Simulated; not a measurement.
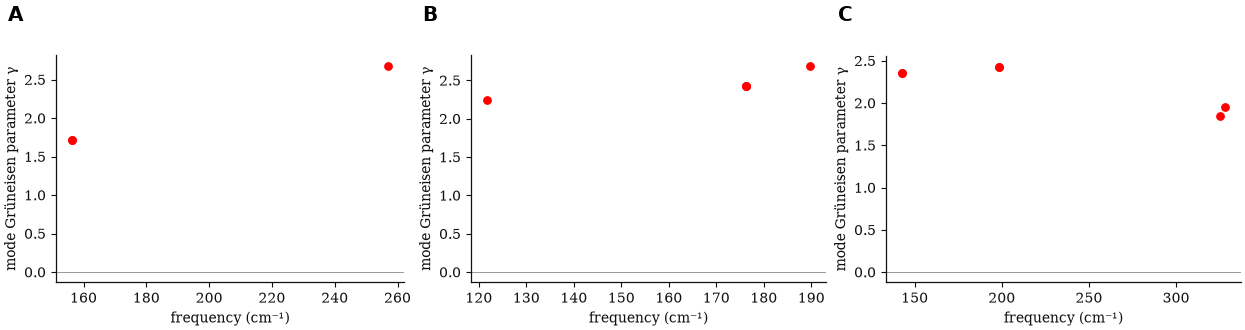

Each panel shows the mode Grüneisen parameters against frequency for one of these solids: Ag, Im-3m (No. 229), 16.1 Å³/atom; Al, Fm-3m (No. 225), 15.8 Å³/atom; Rh, P6_3/mmc (No. 194), 13.3 Å³/atom.

Calculation: mode Grüneisen parameters, minus d ln(frequency) over d ln(volume), from cells at 0.98 and 1.02 times the rest volume with shape and atoms relaxed, modes matched by rank; plane waves with PAW datasets, Γ-centred k mesh. Level: LDA, no spin polarisation.

Which panel belongs to which solid?

Answer. A is Rh (modes from 156.2 to 257.1 cm⁻¹); B is Ag (modes from 121.7 to 189.7 cm⁻¹); C is Al (modes from 142.7 to 328.0 cm⁻¹).

For Ag, limits of the calculation: levels loosely converged; metal sensitive to the k mesh; vibrations at or below zero.

For Al, limits of the calculation: levels loosely converged; metal sensitive to the k mesh.

For Rh, limits of the calculation: metal sensitive to the k mesh.

Run times: 18 timed runs behind this needed 1.6 s to 1.7 min of wall time each (median 24 s), on one thread of various AMD EPYC and Intel Xeon processors. The hosts were shared, and the program was a development build.
